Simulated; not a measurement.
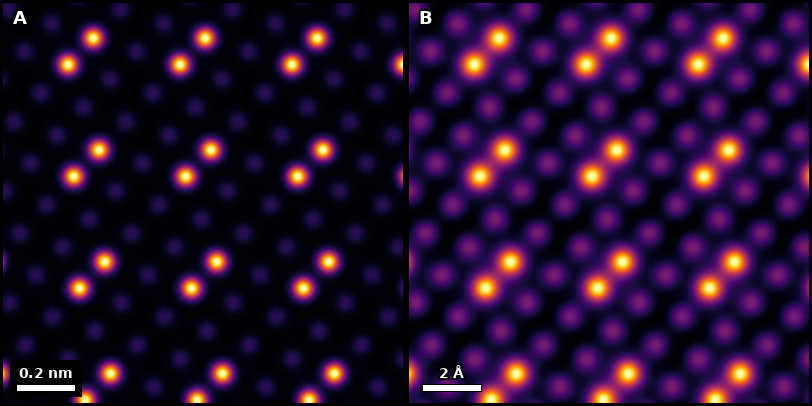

Two simulated images of the same area of ZrAl$_{3}$ (I4/mmm, No. 139) along [111], with a probe of 0.58 Å. One is incoherent Z contrast (Z^1.7 per atom), the other the projected potential of neutral atoms blurred by the probe (iDPC-like, thin sample). Brightness is counted from the darkest point of the image. Model: the geometry relaxed with DFT PBE, scalar-relativistic, plane waves, PAW.

> Which panel is which, and how can one tell?

A is the Z-contrast image and B the potential image. The columns of 1 Al per repeat reach about 15 % of the brightest peak (1 Zr) in A but about 33 % in B, mainly since the potential grows much more slowly with atomic number.

The PBE cell relaxation behind this (8 atoms in its input) took 4.5 min on one thread (processor not recorded). The program was a development build.
